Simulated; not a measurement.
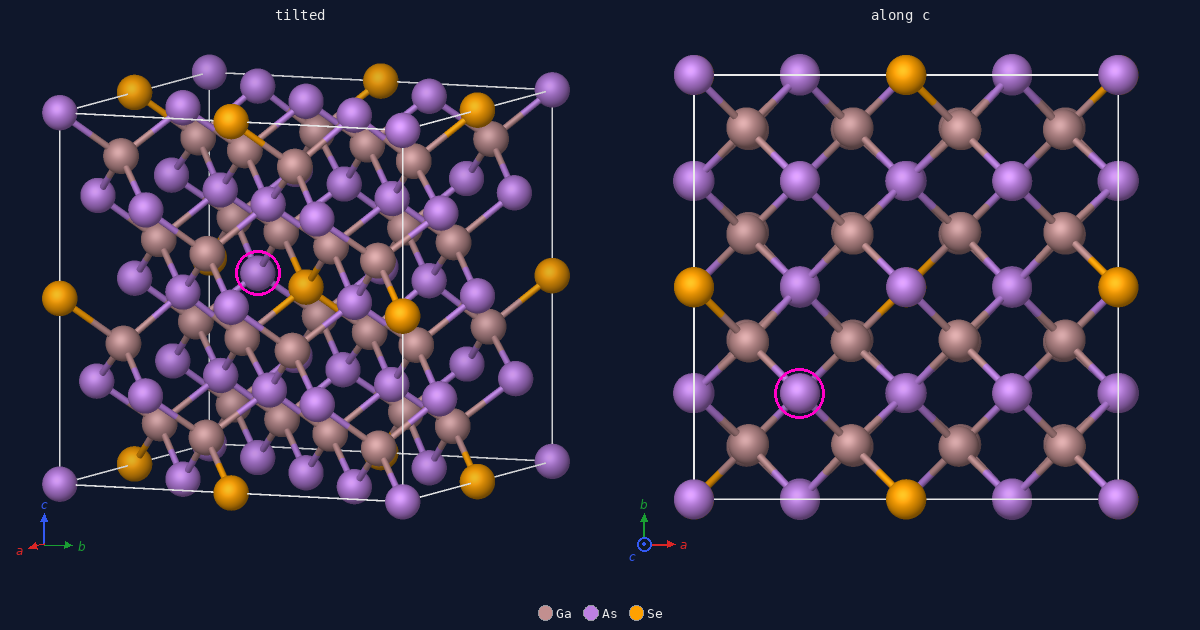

This ball-and-stick model is shown slightly off an axis and along the c axis. Atoms at the boundary of the drawn cell (a repeat of the simulation cell) (the box) are drawn once for each face, edge or corner they touch.

Unit-cell dimensions: a = 11.207 Å, b = 11.207 Å, c = 11.207 Å, α = 90.00°, β = 90.00°, γ = 90.00°.

The composition is Ga8As7Se.

### How is Se coordinated?

Each Se has four Ga in a tetrahedral arrangement at about 2.5 Å.

### Give the element and the coordination of the marked atom.

It is an arsenic atom, bonded to four Ga in a tetrahedral arrangement at about 2.4 Å.

### What kind of network do the bonds form?

The bonds build a three-dimensional framework.

Provenance: a structure listed in the Materials Project, repeated into a supercell with a point defect put in. The atoms were relaxed in a fixed cell with DFT LDA, scalar-relativistic, plane waves, PAW.

Time and hardware: the LDA relaxation behind this (16 atoms in its input) took 4.4 min on 4 threads of Intel Xeon at 2.1 GHz (Emerald Rapids), with a peak memory of 1.9 GiB. The host was shared, so the time is rough. The program was a development build.
